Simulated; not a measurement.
## Two runs on MoS₂

System: MoS₂ (P-3m1, 3 atoms in the cell).
Method of the first run: Kohn-Sham DFT of a periodic cell, PBEsol, built-in PAW, no spin polarisation.

The structure derives from a Materials Project entry. Text and figures count atoms from 1; the logs count them from 0 in places.

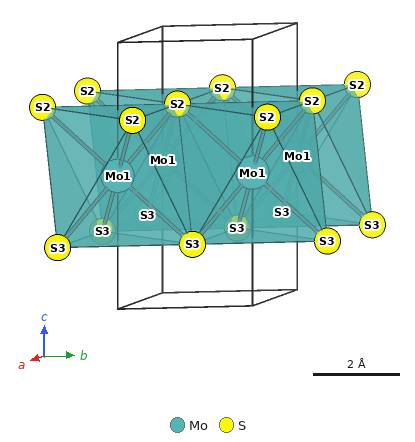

The structure (polyhedral view of the cell of the calculation, seen slightly off an axis; polyhedra are completed across the faces of the cell; atoms are numbered from 1 in the order of the input).

Input file, the first run:
```yaml
crystal:
  lattice:
    - [3.2274645616, 0.0, 0.0]
    - [-1.6137322808, 2.7950663001, 0.0]
    - [0.0, 0.0, 6.31247342]
  atoms:
    - { symbol: Mo, position: [0.0, 0.0, 0.5] }
    - { symbol: S, position: [0.6666666667, 0.3333333333, 0.74468068] }
    - { symbol: S, position: [0.3333333333, 0.6666666667, 0.25531932] }
hamiltonian:
  xc: pbesol
  pseudopotentials: { kind: paw }
kpoints:
  mp_grid: { grid: [9, 9, 4] }
scf:
  occupations: { method: fermi_dirac, width: 0.05 }
output:
  forces: true
  stress: true
  eigenvalues: true
```

Command:
```bash
dft run input.yaml --threads 2 --pin off --max-ram 5120MiB --backend cpu --events-out ev --progress --plain --runs-dir out
```

Hardware: 2 threads of Arm Neoverse N1, 24 GiB of memory available, shared host.

Output, shortened to warnings, some set-up lines, iterations and results (the first run):
```
Basis set: ecut = 420 eV, 1137 PW (Γ), exchange–correlation on 48×48×90 points (8 copies of the dense FFT grid, shifted against one another)
Symmetry: 12 space group operations
k-points: 43 of 324
Initial density: superposition of atomic densities (neutral atoms: chi_scale 0, normalization atom), corrected by the library's trained network
[...]
SCF iter   1: F=—  HF=-6669.298325 eV  |F-HF|=—  |Δ(HF+E_count)|=         —  Δρ=6.93e-3  dr2=1.72e-2  ethr=1.77e-3  ⟨swp⟩=6.0  Hψ=3990  notcnv=0
SCF iter   2: F=—  HF=-6669.295722 eV  |F-HF|=—  |Δ(HF+E_count)|=   2.60e-3  Δρ=2.91e-3  dr2=4.06e-3  ethr=6.61e-5  ⟨swp⟩=2.0  Hψ=1704  notcnv=0
SCF iter   3: F=—  HF=-6669.294206 eV  |F-HF|=—  |Δ(HF+E_count)|=   1.52e-3  Δρ=4.79e-4  dr2=2.32e-4  ethr=1.56e-5  ⟨swp⟩=2.0  Hψ=1176  notcnv=0
SCF iter   4: F=—  HF=-6669.294155 eV  |F-HF|=—  |Δ(HF+E_count)|=   5.12e-5  Δρ=1.15e-4  dr2=1.04e-5  ethr=8.91e-7  ⟨swp⟩=2.0  Hψ=1036  notcnv=0
SCF iter   5: F=—  HF=-6669.294113 eV  |F-HF|=—  |Δ(HF+E_count)|=   4.20e-5  Δρ=1.84e-5  dr2=1.41e-7  ethr=3.99e-8  ⟨swp⟩=2.0  Hψ=1053  notcnv=0
SCF iter   6: F=-6669.294113 eV  HF=-6669.294113 eV  |F-HF|=5.49e-9  |Δ(HF+E_count)|=   7.28e-8  Δρ=4.14e-6  dr2=5.99e-9  ethr=3.85e-10  ⟨swp⟩=5.1  Hψ=3087  notcnv=0
SCF 1 converged in 6 iterations: F = -6669.294113 eV  dr2 = 5.99e-9
SCF converged after 6 iterations
Free energy (F): -6669.294113 eV
Harris-Foulkes:  -6669.294113 eV  (|F-HF|=5.49e-9)
Internal energy: -6669.285381 eV  (E = F + TS)
E sigma→0 (E₀):  -6669.289747 eV
Entropy (-TS):   -0.008732 eV (-2.911 meV/atom)
Fermi energy:    10.019540 eV
--- Per-component energies (eV) ---
  E_band       = -181.545267
  E_kinetic    = 653.409525
  E_local      = -2091.334462  (includes V_loc(G=0)·N_el)
  E_nonlocal   = 201.592266
  E_hartree    = 806.018657
  E_xc         = -374.211478
  E_vxc        = -402.639714  (∫ρ·V_xc dr)
  E_paw        = -4311.811727  (= ΣΔE_a)
  E_vpaw       = -154.610946  (= ΣTr[D̂ρ^β])
  E_aug_tail   = 0.000042  (compensation charges beyond the density's cutoff)
  E_ewald      = -1553.281402
  E_core_change = 0.333198  (= ΣΔE_core)
  E_smearing   = -0.008732  (= −TS)
  E_closure    = 0.000000  (closes the sum)
  Σ components = -6669.294113   (vs F -6669.294113, Δ=0.00e0)
--- Forces (eV/Å), atoms counted from 1 ---
  atom   1  Mo     0.00000000     0.00000000     0.00000000
  atom   2  S     -0.00000000     0.00000000     0.02028063
  atom   3  S     -0.00000000    -0.00000000    -0.02028063
  max |Σ_I F_I| component: 8.10e-18 eV/Å
--- Stress (GPa, compression-positive) ---
       -4.684418      -0.000000      -0.000000
        0.000000      -4.684418      -0.000000
        0.000000      -0.000000      -0.969625
  P = ⅓ Tr σ = -3.4462 GPa (-34.462 kbar)
```

The input of the second run differs as follows (lines with − go, lines with + come):
```diff
-  xc: pbesol
+  xc: pbe
-  mp_grid: { grid: [9, 9, 4] }
+  mp_grid: { grid: [13, 13, 6] }
```

Predict how the results change.

The total energies belong to different methods, so their difference says nothing on which is more stable or more accurate. The pressure goes from −3.45 to 1.16 GPa. The largest force goes from 0.020 to 0.262 eV/Å. The functional changes from PBEsol to PBE. The number of SCF iterations is the same. The irreducible k-points go from 43 to 112. On the same kind of shared host the second run took about 2.4 times as long.

Output, shortened to warnings, some set-up lines, iterations and results (the second run):
```
Basis set: ecut = 420 eV, 1137 PW (Γ), exchange–correlation on 48×48×90 points (8 copies of the dense FFT grid, shifted against one another)
Symmetry: 12 space group operations
k-points: 112 of 1014
Initial density: superposition of atomic densities (neutral atoms: chi_scale 0, normalization atom), corrected by the library's trained network
[...]
SCF iter   1: F=—  HF=-6761.976140 eV  |F-HF|=—  |Δ(HF+E_count)|=         —  Δρ=5.97e-3  dr2=1.89e-2  ethr=1.77e-3  ⟨swp⟩=6.0  Hψ=10426  notcnv=0
SCF iter   2: F=—  HF=-6761.975662 eV  |F-HF|=—  |Δ(HF+E_count)|=   4.78e-4  Δρ=3.01e-3  dr2=9.52e-3  ethr=7.27e-5  ⟨swp⟩=2.0  Hψ=4372  notcnv=0
SCF iter   3: F=—  HF=-6761.973581 eV  |F-HF|=—  |Δ(HF+E_count)|=   2.08e-3  Δρ=4.18e-4  dr2=1.71e-4  ethr=3.66e-5  ⟨swp⟩=2.0  Hψ=2666  notcnv=0
SCF iter   4: F=—  HF=-6761.973568 eV  |F-HF|=—  |Δ(HF+E_count)|=   1.38e-5  Δρ=1.22e-4  dr2=6.07e-6  ethr=6.56e-7  ⟨swp⟩=2.0  Hψ=2894  notcnv=0
SCF iter   5: F=—  HF=-6761.973474 eV  |F-HF|=—  |Δ(HF+E_count)|=   9.41e-5  Δρ=1.88e-5  dr2=1.21e-7  ethr=2.34e-8  ⟨swp⟩=2.0  Hψ=2776  notcnv=0
SCF iter   6: F=-6761.973474 eV  HF=-6761.973474 eV  |F-HF|=8.19e-11  |Δ(HF+E_count)|=   1.47e-7  Δρ=3.56e-6  dr2=6.03e-9  ethr=3.85e-10  ⟨swp⟩=5.4  Hψ=8408  notcnv=0
SCF 1 converged in 6 iterations: F = -6761.973474 eV  dr2 = 6.03e-9
SCF converged after 6 iterations
Free energy (F): -6761.973474 eV
Harris-Foulkes:  -6761.973474 eV  (|F-HF|=8.19e-11)
Internal energy: -6761.962825 eV  (E = F + TS)
E sigma→0 (E₀):  -6761.968149 eV
Entropy (-TS):   -0.010649 eV (-3.550 meV/atom)
Fermi energy:    10.136954 eV
--- Per-component energies (eV) ---
  E_band       = -179.790024
  E_kinetic    = 654.580437
  E_local      = -2090.401207  (includes V_loc(G=0)·N_el)
  E_nonlocal   = 199.437476
  E_hartree    = 806.899805
  E_xc         = -377.655435
  E_vxc        = -403.851736  (∫ρ·V_xc dr)
  E_paw        = -4401.542546  (= ΣΔE_a)
  E_vpaw       = -153.352125  (= ΣTr[D̂ρ^β])
  E_aug_tail   = 0.000047  (compensation charges beyond the density's cutoff)
  E_ewald      = -1553.281402
  E_smearing   = -0.010649  (= −TS)
  E_closure    = -0.000000  (closes the sum)
  Σ components = -6761.973474   (vs F -6761.973474, Δ=0.00e0)
--- Forces (eV/Å), atoms counted from 1 ---
  atom   1  Mo     0.00000000     0.00000000     0.00000000
  atom   2  S     -0.00000000     0.00000000     0.26235080
  atom   3  S     -0.00000000    -0.00000000    -0.26235080
  max |Σ_I F_I| component: 6.94e-18 eV/Å
--- Stress (GPa, compression-positive) ---
        0.304741      -0.000000      -0.000000
        0.000000       0.304741      -0.000000
        0.000000      -0.000000       2.885082
  P = ⅓ Tr σ = 1.1649 GPa (11.649 kbar)
```

The two runs side by side:

| quantity | the first run | the second run |
| --- | --- | --- |
| outcome | converged | converged |
| free energy per atom (eV) | −2223.0980 | −2253.9912 |
| energy per atom, smearing taken to zero (eV) | −2223.0966 | −2253.9894 |
| gap on the mesh (eV) | 0.00 | 0.00 |
| pressure (GPa) | −3.45 | 1.16 |
| largest force (eV/Å) | 0.020 | 0.262 |
| SCF iterations | 6 | 6 |
| irreducible k-points | 43 | 112 |
| plane waves at Γ | 1137 | 1137 |
| wall time (shared host) | 2.1 s | 5 s |
